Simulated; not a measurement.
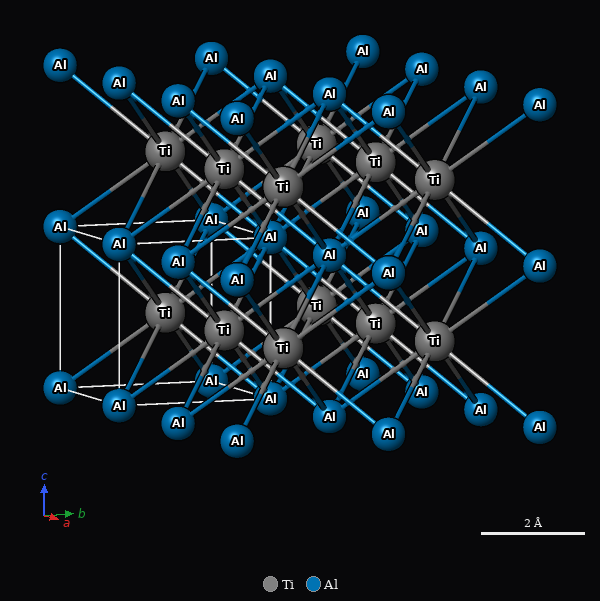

Figure 1. The structure as given in the input (ball-and-stick view of the cell of the calculation, repeated 3 × 2 × 2, seen slightly off an axis). Near neighbours in the crystal (not all of them lie inside the picture): Ti has 8 Al at 2.74 Å; Al has 8 Ti at 2.74 Å.

## Geometry relaxation of TiAl

- system: TiAl (Pm-3m, 2 atoms in the cell)
- method: DFT r2SCAN, scalar-relativistic, plane waves, PAW, no spin polarisation

The structure derives from an entry of the Crystallography Open Database.

Output:
```
Engine: dft, x86_64-unknown-linux-gnu
Pseudopotentials: kind: paw
Pseudopotential: Ti, paw, valence charge 12, recommended cutoff 500 eV (meta_gga), Ti.paw
Pseudopotential: Al, paw, valence charge 3, recommended cutoff 500 eV (meta_gga), Al.paw
Functional definition: r2SCAN
  parameter k0 = 0.174
  parameter k1 = 0.065
  parameter a1 = 4.9479
  exchange = r2scan_x(k0 = k0, k1 = k1, a1 = a1)
  correlation = r2scan_c
Crystal: 2 atoms, lattice volume = 31.786 Å³
Basis set: ecut = 500 eV, 799 PW (Γ), exchange–correlation on 96×96×96 points (64 copies of the dense FFT grid, shifted against one another)
Bands: 12, of which v1, the nominal top of the filled ones, is band 8 counted from 1 (7 counted from 0)
Symmetry: 48 space group operations
Space group: Pm-3m (ITA 221), of the structure as read, at distance tolerance 3.2e-5 Å
k-points: 120 of 2744
Non-local potential: Ti, projectors of the file, l = 0: 3, l = 1: 2, l = 2: 3, l = 3: 1
Non-local potential: Al, projectors of the file, l = 0: 2, l = 1: 2, l = 2: 1
PAW form: soft (Blöchl's): semilocal exchange-correlation on the pseudo side does not see the compensation charge
PAW frozen core: Ti, regenerated for the run's functional (the file was generated under x = pbe(κ = 0.804, μ = 0.2195149727645171), c = pbe(β = 0.06672455060314922))
PAW frozen core: Al, regenerated for the run's functional (the file was generated under x = pbe(κ = 0.804, μ = 0.2195149727645171), c = pbe(β = 0.06672455060314922))
PAW one-centre angular grid: Ti, 590 points (default); XC on 160 Gauss nodes
PAW one-centre angular grid: Al, 302 points (default); XC on 160 Gauss nodes
Initial density: superposition of atomic densities (neutral atoms: chi_scale 0, normalization atom), corrected by the library's trained network
Initial wavefunctions: pseudopotential atomic-orbital guess
Functional: x = r2scan, c = r2scan; τ floored in thin density (d = 2e-4 eV/Å³)
SCF iter   1: F=—  HF=-3045.374956 eV  |F-HF|=—  |Δ(HF+E_count)|=         —  Δρ=9.02e-3  dr2=1.43e-2  dr2_τ=1.81e-2  ethr=1.77e-3  ⟨swp⟩=5.0  Hψ=7373  notcnv=0
preconditioner: auto → none  [metal: Δε(μ)=0.020 eV  Ē_g=5.814 eV  σ=0.100 eV  W_gap=0.11  n_scr=6 (ndim 8)  ℏωp=17.4 eV  f_vac=0.000  D(μ)=2.15/eV (n_scr^D=26)  sad-step TF]
SCF iter   2: F=—  HF=-3045.411104 eV  |F-HF|=—  |Δ(HF+E_count)|=   3.61e-2  Δρ=5.24e-3  dr2=5.57e-3  dr2_τ=2.87e-4  ethr=9.52e-5  ⟨swp⟩=2.0  Hψ=3691  notcnv=0  defer=28
SCF iter   3: F=—  HF=-3045.411499 eV  |F-HF|=—  |Δ(HF+E_count)|=   3.95e-4  Δρ=2.62e-3  dr2=2.05e-3  dr2_τ=7.51e-5  ethr=3.72e-5  ⟨swp⟩=2.0  Hψ=1811  notcnv=0  defer=28
SCF iter   4: F=—  HF=-3045.411304 eV  |F-HF|=—  |Δ(HF+E_count)|=   1.95e-4  Δρ=5.56e-4  dr2=8.04e-5  dr2_τ=1.15e-5  ethr=1.37e-5  ⟨swp⟩=2.9  Hψ=2296  notcnv=0  defer=28
SCF iter   5: F=—  HF=-3045.411303 eV  |F-HF|=—  |Δ(HF+E_count)|=   1.19e-6  Δρ=1.70e-4  dr2=4.22e-6  dr2_τ=1.90e-7  ethr=5.36e-7  ⟨swp⟩=2.6  Hψ=2044  notcnv=0  defer=28
SCF iter   6: F=-3045.411305 eV  HF=-3045.411305 eV  |F-HF|=2.90e-9  |Δ(HF+E_count)|=   2.27e-6  Δρ=9.19e-6  dr2=1.66e-8  dr2_τ=9.34e-10  ethr=6.67e-10  ⟨swp⟩=6.2  Hψ=7935  notcnv=0
SCF 1 converged in 6 iterations: F = -3045.411305 eV  dr2 = 1.66e-8
  greatest PAW one-centre occupation: 1.001 electrons in one spin orbital (limit 2), on the Ti atom at site 0 (counted from 0), in its partial waves of l = 1
relax step   1: F+E_penalty+E_count = -3045.41130547 eV  Δ(F+E_penalty+E_count) = +0.000e0 eV  max|allowed force component| = 1.070e-29 eV/Å  Δτ_max = 0.0000 Å  P = +0.408 GPa  Ω = 31.786 Å³  (6 SCF iters, dr2 threshold 1.00e-7 eV, accepted)
Crystal: 2 atoms, lattice volume = 31.950 Å³
Initial density: handed on by an earlier stage of this run
Initial wavefunctions: those handed on with the density
iter 1 solved again at ethr=6.14e-8 eV; its pass at ethr=3.10e-3 eV (dr2=9.21e-6 eV) is discarded
SCF iter   1: F=—  HF=-3045.410985 eV  |F-HF|=—  |Δ(HF+E_count)|=         —  Δρ=2.11e-4  dr2=1.26e-5  dr2_τ=2.03e-4  ethr=6.14e-8  ⟨swp⟩=2.0  Hψ=9210  notcnv=0
preconditioner: auto → none  [metal: Δε(μ)=0.010 eV  Ē_g=5.758 eV  σ=0.100 eV  W_gap=0.05  n_scr=6 (ndim 8)  ℏωp=17.4 eV  f_vac=0.000  D(μ)=2.03/eV (n_scr^D=18)]
SCF iter   2: F=—  HF=-3045.411355 eV  |F-HF|=—  |Δ(HF+E_count)|=   3.70e-4  Δρ=1.29e-4  dr2=3.77e-6  dr2_τ=3.36e-7  ethr=6.14e-8  ⟨swp⟩=2.0  Hψ=2362  notcnv=0
SCF iter   3: F=—  HF=-3045.411355 eV  |F-HF|=—  |Δ(HF+E_count)|=   5.58e-8  Δρ=6.37e-5  dr2=1.54e-6  dr2_τ=9.23e-8  ethr=2.51e-8  ⟨swp⟩=3.0  Hψ=2413  notcnv=0
SCF iter   4: F=—  HF=-3045.411355 eV  |F-HF|=—  |Δ(HF+E_count)|=   1.86e-8  Δρ=2.78e-5  dr2=3.41e-7  dr2_τ=3.00e-8  ethr=1.03e-8  ⟨swp⟩=2.5  Hψ=2032  notcnv=0
SCF iter   5: F=-3045.411355 eV  HF=-3045.411355 eV  |F-HF|=9.27e-9  |Δ(HF+E_count)|=   5.42e-8  Δρ=6.98e-6  dr2=1.74e-8  dr2_τ=4.69e-10  ethr=1.33e-9  ⟨swp⟩=7.8  Hψ=8229  notcnv=0
SCF 2 converged in 5 iterations: F = -3045.411355 eV  dr2 = 1.74e-8
relax step   2: F+E_penalty+E_count = -3045.41135476 eV  Δ(F+E_penalty+E_count) = -4.929e-5 eV  max|allowed force component| = 5.662e-30 eV/Å  Δτ_max = 0.0000 Å  P = -0.212 GPa  Ω = 31.950 Å³  energy of the carried Pulay correction = -4.941e-5 eV  (5 SCF iters, dr2 threshold 2.00e-7 eV, accepted)
Crystal: 2 atoms, lattice volume = 31.894 Å³
iter 1 solved again at ethr=7.72e-9 eV; its pass at ethr=3.10e-3 eV (dr2=1.16e-6 eV) is discarded
SCF iter   1: F=—  HF=-3045.411365 eV  |F-HF|=—  |Δ(HF+E_count)|=         —  Δρ=7.40e-5  dr2=1.55e-6  dr2_τ=2.34e-5  ethr=7.72e-9  ⟨swp⟩=2.0  Hψ=8956  notcnv=0
preconditioner: auto → none  [metal: Δε(μ)=0.010 eV  Ē_g=5.769 eV  σ=0.100 eV  W_gap=0.06  n_scr=6 (ndim 8)  ℏωp=17.4 eV  f_vac=0.000  D(μ)=2.03/eV (n_scr^D=18)]
SCF iter   2: F=—  HF=-3045.411409 eV  |F-HF|=—  |Δ(HF+E_count)|=   4.38e-5  Δρ=4.67e-5  dr2=5.20e-7  dr2_τ=4.66e-8  ethr=7.72e-9  ⟨swp⟩=2.0  Hψ=2362  notcnv=0
SCF iter   3: F=—  HF=-3045.411409 eV  |F-HF|=—  |Δ(HF+E_count)|=   2.50e-8  Δρ=2.27e-5  dr2=1.97e-7  dr2_τ=1.19e-8  ethr=3.46e-9  ⟨swp⟩=3.0  Hψ=2408  notcnv=0
SCF iter   4: F=-3045.411409 eV  HF=-3045.411409 eV  |F-HF|=2.06e-8  |Δ(HF+E_count)|=   7.69e-9  Δρ=8.35e-6  dr2=2.91e-8  dr2_τ=3.46e-9  ethr=7.47e-10  ⟨swp⟩=7.9  Hψ=8257  notcnv=0
SCF 3 converged in 4 iterations: F = -3045.411409 eV  dr2 = 2.91e-8
relax step   3: F+E_penalty+E_count = -3045.41140892 eV  Δ(F+E_penalty+E_count) = -5.417e-5 eV  max|allowed force component| = 1.786e-29 eV/Å  Δτ_max = 0.0000 Å  P = -0.001 GPa  Ω = 31.894 Å³  energy of the carried Pulay correction = -3.250e-5 eV  (4 SCF iters, dr2 threshold 1.12e-7 eV, accepted)
Initial wavefunctions: pseudopotential atomic-orbital guess (no wavefunctions were taken with the density)
iter 1 solved again at ethr=2.87e-9 eV; its pass at ethr=3.10e-3 eV (dr2=4.31e-7 eV) is discarded
SCF iter   1: F=—  HF=-3045.411438 eV  |F-HF|=—  |Δ(HF+E_count)|=         —  Δρ=1.02e-5  dr2=3.12e-8  dr2_τ=2.08e-8  ethr=2.87e-9  ⟨swp⟩=3.1  Hψ=11600  notcnv=0
preconditioner: auto → none  [metal: Δε(μ)=0.010 eV  Ē_g=5.768 eV  σ=0.100 eV  W_gap=0.06  n_scr=6 (ndim 8)  ℏωp=17.4 eV  f_vac=0.000  D(μ)=2.03/eV (n_scr^D=18)]
SCF iter   2: F=—  HF=-3045.411438 eV  |F-HF|=—  |Δ(HF+E_count)|=   2.10e-9  Δρ=6.78e-6  dr2=1.41e-8  dr2_τ=1.12e-9  ethr=2.08e-10  ⟨swp⟩=3.0  Hψ=2320  notcnv=0
SCF iter   3: F=—  HF=-3045.411438 eV  |F-HF|=—  |Δ(HF+E_count)|=   3.51e-9  Δρ=2.95e-6  dr2=7.57e-10  dr2_τ=3.68e-10  ethr=9.43e-11  ⟨swp⟩=2.8  Hψ=2194  notcnv=0
SCF iter   4: F=-3045.411438 eV  HF=-3045.411438 eV  |F-HF|=1.32e-11  |Δ(HF+E_count)|=  6.63e-10  Δρ=3.93e-7  dr2=1.06e-11  dr2_τ=6.42e-12  ethr=1.00e-12  ⟨swp⟩=3.4  Hψ=5992  notcnv=0
SCF 4 converged in 4 iterations: F = -3045.411438 eV  dr2 = 1.06e-11
relax step   4: F+E_penalty+E_count = -3045.41143814 eV  Δ(F+E_penalty+E_count) = -2.921e-5 eV  max|allowed force component| = 3.155e-30 eV/Å  Δτ_max = 0.0000 Å  P = -0.000 GPa  Ω = 31.894 Å³  stress off target by 3.59e-4 GPa  SCF on the basis re-selected at this cell (its energy is not comparable with the rows above)  (4 SCF iters)
```

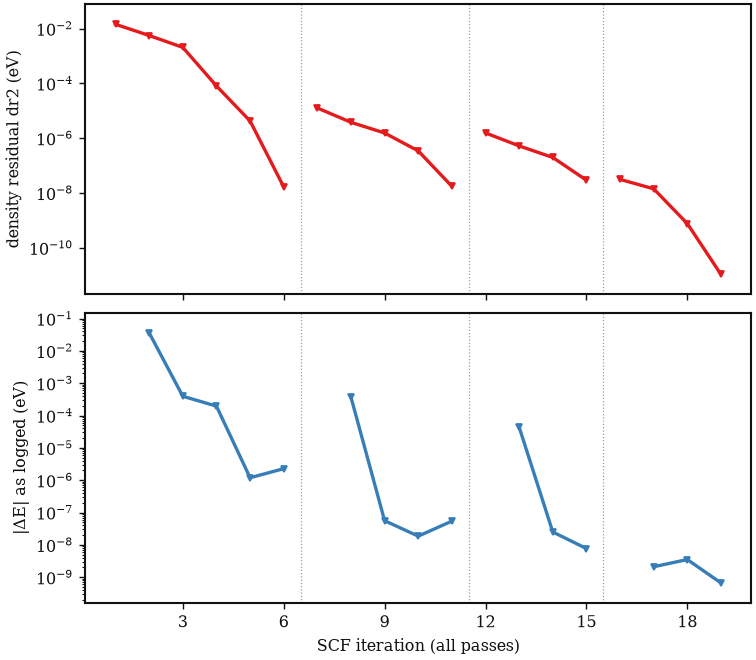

Figure 2. Convergence of the self-consistent field: density residual dr2 and size of the energy change against the SCF iteration. The dotted lines part the SCF passes of the relaxation: geometry steps, rejected trials and re-solves on a re-selected basis. The passes take 6, 5, 4 and 4 iterations.

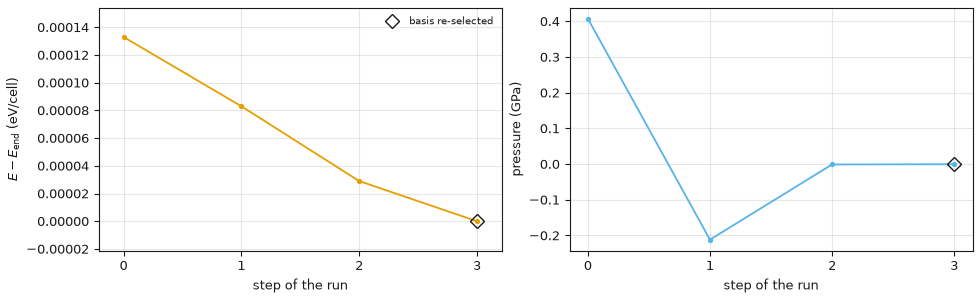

Figure 3. Progress of the relaxation, step by step (the first geometry is step 0 here and step 1 in the log). Over 2 geometry steps the energy falls by 0.1 meV per cell of the calculation. All forces vanish by symmetry, so only the cell relaxes. The pressure goes from 0.41 to 0.00 GPa. No atom moves by more than 0.005 Å relative to the cell. Cell: a = b = c 3.168 → 3.171 Å (+0.1 %). Volume +0.3 %. The space group stays Pm-3m (No. 221). A last SCF at the same geometry on a re-selected plane-wave basis shifts the energy by next to nothing (0.0 meV per cell of the calculation).

```
basis re-selected at this cell: Δ(F+E_penalty+E_count) = -2.921e-5 eV, ΔP = +0.001 GPa vs the last step (what re-selecting the basis moved, of the pressure what is left beyond the Pulay correction that the steps carried, after the strain that the cell walked since its last selection, with what the two solves' SCF thresholds leave and, on support functions, any second-order correction that the steps lacked; it is no measure of the basis error at this ecutwfc). This SCF's stress stands 3.59e-4 GPa from its target on what of the cell is left free (relax.cell.stress_tol is 5.00e-2 GPa) and its largest allowed force component is 3.16e-30 eV/Å (relax.f_tol is 5.00e-3 eV/Å): within both
SCF converged after 4 iterations
Free energy (F): -3045.411438 eV
Harris-Foulkes:  -3045.411438 eV  (|F-HF|=1.32e-11)
Internal energy: -3045.401298 eV  (E = F + TS)
E sigma→0 (E₀):  -3045.406368 eV
Entropy (-TS):   -0.010140 eV (-5.070 meV/atom)
Fermi energy:    11.618024 eV
--- Per-component energies (eV) ---
  E_band       = -174.859770
  E_kinetic    = 297.162933
  E_local      = -1014.359962  (includes V_loc(G=0)·N_el)
  E_nonlocal   = 18.019398
  E_hartree    = 431.627018
  E_xc         = -130.321896
  E_vxc        = -164.779202  (∫ρ·V_xc dr)
  E_paw        = -1530.569363  (= ΣΔE_a)
  E_vpaw       = -184.474502  (= ΣTr[D̂ρ^β])
  E_aug_tail   = 0.000092  (compensation charges beyond the density's cutoff)
  E_vtau       = 10.317462  (kinetic-family band-sum trace: ∫τ·v_τ [+ j·A + Jᵃ·Aᵃ] dr)
  E_ewald      = -1116.645952
  E_core_change = -0.313565  (= ΣΔE_core)
  E_smearing   = -0.010140  (= −TS)
  E_closure    = 0.000000  (closes the sum)
  Σ components = -3045.411438   (vs F -3045.411438, Δ=0.00e0)
--- Forces (eV/Å), atoms counted from 1 ---
  atom   1  Ti     0.00000000     0.00000000     0.00000000
  atom   2  Al     0.00000000     0.00000000     0.00000000
  max |Σ_I F_I| component: 6.31e-30 eV/Å
--- Stress (GPa, compression-positive) ---
       -0.000359       0.000000       0.000000
        0.000000      -0.000359       0.000000
        0.000000       0.000000      -0.000359
  P = ⅓ Tr σ = -0.0004 GPa (-0.004 kbar)
--- Band table (eV; the first three rows and the last of 120) ---
  k-point 0: bands = ["-47.6819", "-22.8232", "-22.8232", "-22.8232", "1.6872", "9.9632", "9.9632", "13.6633", "13.6633", "13.6633", "16.2644", "16.2644"]
  k-point 1: bands = ["-47.6811", "-22.8326", "-22.8224", "-22.8224", "1.7738", "9.9168", "10.0031", "13.5051", "13.5051", "13.6736", "15.8953", "16.4848"]
  k-point 2: bands = ["-47.6788", "-22.8591", "-22.8201", "-22.8201", "2.0310", "9.7291", "10.1184", "13.1470", "13.1470", "13.7027", "15.1876", "17.0324"]
  k-point 119: bands = ["-47.6340", "-22.9618", "-22.9618", "-22.9618", "8.3115", "8.3115", "8.3115", "12.5771", "14.5038", "14.5038", "14.5038", "14.5140"]
--- Relaxed structure (3 steps of the walk, 3 accepted, 1 SCFs on fresh bases) ---
  F+E_penalty+E_count = -3045.41143814 eV   max|allowed force component| = 3.155e-30 eV/Å   (the final SCF, on the basis selected at the relaxed cell)
  cell:  # Å, volume = 31.8938 Å³
    - [3.171285688191211, 1.6049416203226965e-35, 4.81482486096809e-35]
    - [0.0, 3.171285688191211, -1.6049416203226965e-35]
    - [4.81482486096809e-35, -1.6049416203226965e-35, 3.171285688191211]
  atoms:
    - { symbol: Ti, position: [0.5, 0.5, 0.5] }
    - { symbol: Al, position: [-1.0687254364375795e-36, 3.1665938856712157e-37, 2.374945414305252e-37] }
```

Trajectory as extended XYZ (Å, eV, eV/Å), 4 frames, from step=1 to step=4:
```
2
Lattice="3.1677 0.0000 0.0000 0.0000 3.1677 0.0000 0.0000 0.0000 3.1677" Properties=species:S:1:pos:R:3:forces:R:3 step=1 energy=-3045.41131 pressure_GPa=0.41
Ti    1.5839    1.5839    1.5839    0.0000   0.0000   0.0000
Al    0.0000    0.0000    0.0000    0.0000   0.0000   0.0000
2
Lattice="3.1731 0.0000 0.0000 0.0000 3.1731 0.0000 0.0000 0.0000 3.1731" Properties=species:S:1:pos:R:3:forces:R:3 step=2 energy=-3045.41136 pressure_GPa=-0.21
Ti    1.5866    1.5866    1.5866    0.0000   0.0000   0.0000
Al    0.0000    0.0000    0.0000    0.0000   0.0000   0.0000
2
Lattice="3.1713 0.0000 0.0000 0.0000 3.1713 0.0000 0.0000 0.0000 3.1713" Properties=species:S:1:pos:R:3:forces:R:3 step=3 energy=-3045.41141 pressure_GPa=-0.00
Ti    1.5856    1.5856    1.5856    0.0000   0.0000   0.0000
Al    0.0000    0.0000    0.0000    0.0000   0.0000   0.0000
2
Lattice="3.1713 0.0000 0.0000 0.0000 3.1713 0.0000 0.0000 0.0000 3.1713" Properties=species:S:1:pos:R:3:forces:R:3 step=4 energy=-3045.41144 pressure_GPa=-0.00
Ti    1.5856    1.5856    1.5856    0.0000   0.0000   0.0000
Al    0.0000    0.0000    0.0000    0.0000   0.0000   0.0000
```

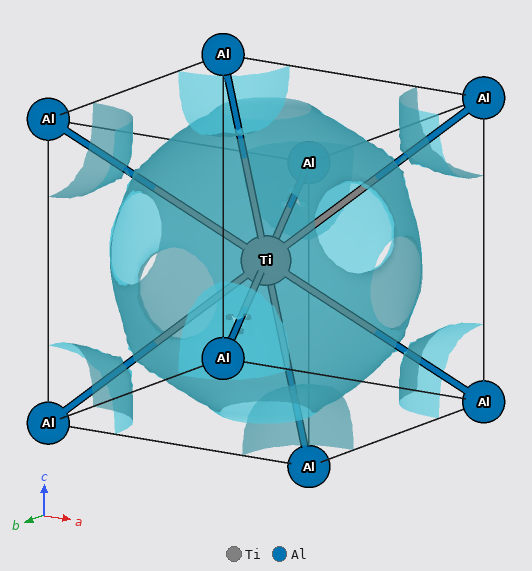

Figure 4. Isosurface of the ELF at 0.5 (cyan), seen at an oblique angle. Core shells and regions of very low density are left out. Sticks mark near contacts. The outline is the cell set on symmetry axes. Profiles from the grid: Ti–Al (2.75 Å): the ELF is about 0.25 at the midpoint; no shared electron pair. In a PAW calculation such maps are meaningful between the atoms, not at the nuclei.

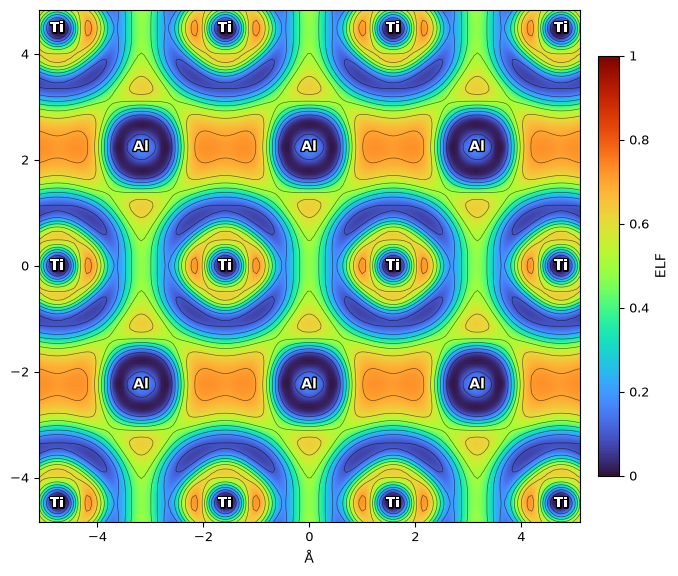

Figure 5. Electron localisation function on the (101) plane of the conventional cell. Atoms in the plane: Ti and Al. Ti–Al (2.75 Å): the ELF is about 0.25 at the midpoint; no shared electron pair. The strong features right at Ti lie inside the PAW spheres (semicore, d or f shells) and say nothing about bonding.

The run was set up as follows.

The input:
```yaml
crystal:
  lattice:
    - [3.16772074, 0.0, 0.0]
    - [0.0, 3.16772074, 0.0]
    - [0.0, 0.0, 3.16772074]
  atoms:
    - { symbol: Ti, position: [0.5, 0.5, 0.5] }
    - { symbol: Al, position: [0.0, 0.0, 0.0] }
basis:
  ecutwfc: 500
kpoints:
  mp_grid: { grid: [14, 14, 14] }
hamiltonian:
  xc: r2scan
scf:
  occupations: { method: gaussian, width: 0.1 }
output:
  forces: true
  stress: true
  eigenvalues: true
  write_density: true
  write_potential: true
  elf: true
  volumetric_format: npy
relax:
  adjacent_minimum: "off"
  f_tol: 0.005
  max_steps: 80
  cell: { stress_tol: 0.05 }
```

Run as:
```bash
dft run input.yaml --threads 1 --pin off --max-ram 2560MiB --backend cpu --events-out ev --progress --plain --runs-dir out
```

Key numbers:

| quantity | value |
| --- | --- |
| outcome | converged |
| space group (tolerance 0.01 Å) | Pm-3m (221) |
| electrons treated | 15 |
| free energy | −3045.4114 eV |
| Fermi energy | 11.618 eV |
| gap on the k-point mesh | none (metallic) |
| pressure | 0.00 GPa |
| final volume | 31.89 Å³ |
| largest force (length of the vector) at the end | under 0.001 eV/Å |
| final cell | a = 3.171 Å, b = 3.171 Å, c = 3.171 Å, α = 90.00°, β = 90.00°, γ = 90.00° |
| hardware | 1 thread of Intel Xeon @ 2.50GHz (Skylake/Cascade Lake), 32 GiB of memory available, shared host |
| wall time | 26 s |
| peak memory | 0.5 GiB |
